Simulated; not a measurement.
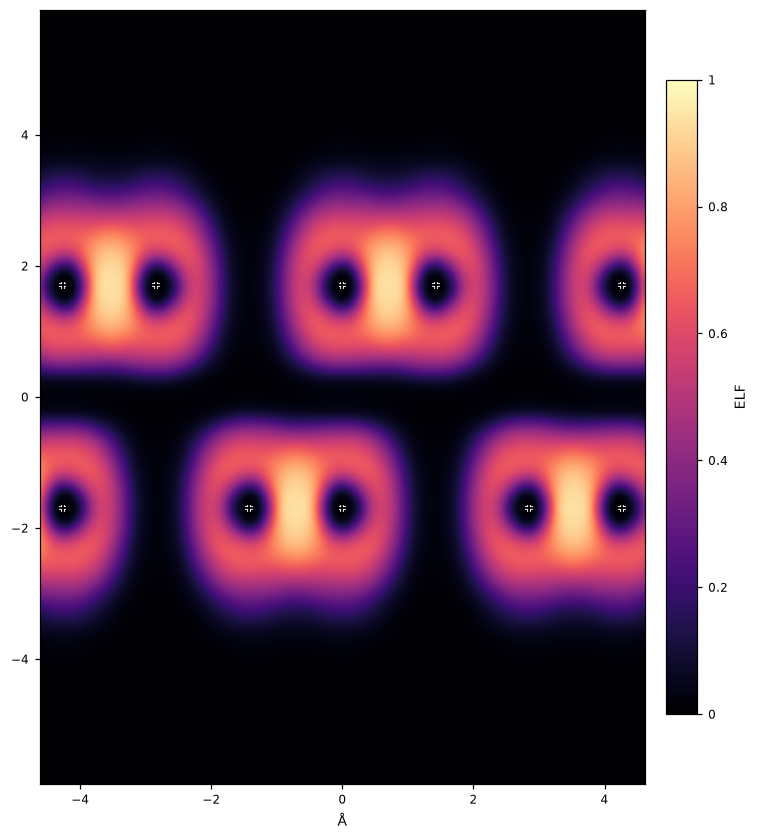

The electron localisation function on a plane through atoms (crosses mark nuclei in the plane).

Theory: DFT PBE+D3(BJ), scalar-relativistic, plane waves, PAW.

Candidates:
A. Te2Mo, a = 6.33 Å, b = 3.47 Å, c = 13.31 Å, α = 90.00°, β = 94.19°, γ = 90.00°. Space group P2₁/m; computed without spin polarisation.
B. V2O5, a = 3.55 Å, b = 11.60 Å, c = 4.40 Å, α = 90.00°, β = 90.00°, γ = 90.00°. Space group Pmmn; computed without spin polarisation.
C. C (slab), a = 2.47 Å, b = 2.47 Å, c = 32.74 Å, α = 90.00°, β = 90.00°, γ = 120.00°. 

Q: Which system is this?

A: Candidate C: C on the (110) plane of the calculation cell, a cut from vacuum to vacuum, which holds C. C–C (1.42 Å): the ELF peaks at about 0.95 between the atoms.

Cost: 3 timed runs behind this (inputs of 4 to 14 atoms) took 25 s to 3.3 min of wall time each, on 1 to 8 threads of Arm Neoverse V1 or Intel Xeon Platinum 8488C (Sapphire Rapids). The hosts were shared with other jobs. The program was a development build.
